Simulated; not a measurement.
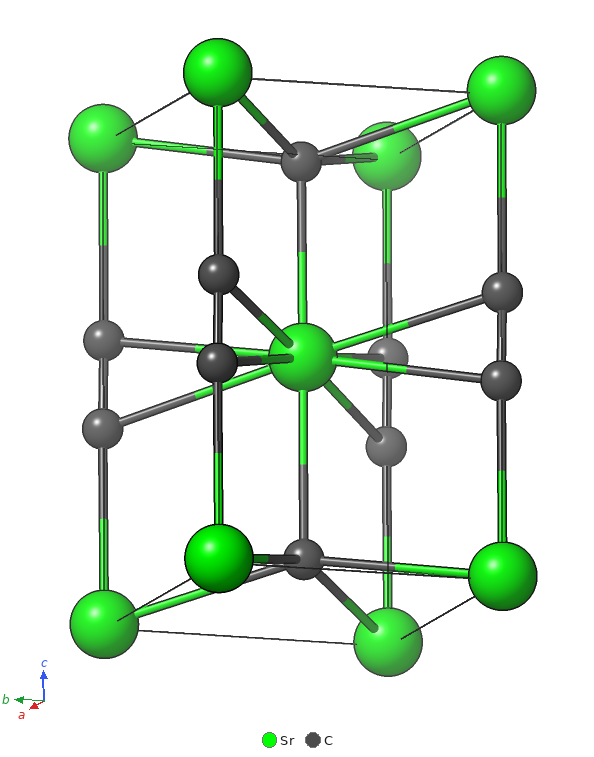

Structure drawing (ball-and-stick), viewed from a general direction. The lines enclose the drawn cell (a repeat of the simulation cell); boundary atoms appear with their images.

Lattice: a = 4.046 Å, b = 4.142 Å, c = 6.772 Å, α = 91.84°, β = 89.62°, γ = 89.52°.

Sticks mark C–C up to 1.76 Å, C–Sr up to 3.47 Å (cut-off distances).

Q: Read off the composition.

A: SrC2. The cell holds 2 Sr, 4 C, counting shared atoms by their share.

Q: What surrounds each Sr atom?

A: Ten C at about 2.7 to 3.0 Å.

Q: What extended units do the bonds make?

A: The bonds build a three-dimensional framework.

The cell started as a structure as deposited in the Crystallography Open Database. The cell was then strained or its atoms displaced on purpose. An electronic-structure calculation with the program was run on it.

At this level of theory the cell isn't at rest (force components up to 0.8 eV/Å), so its distances can differ from those at equilibrium, the more so the softer the solid.

Timing: the PBE single point behind this (3 atoms in its input) took 4.2 s (wall time) on 2 threads (processor not recorded). The program was a development build.
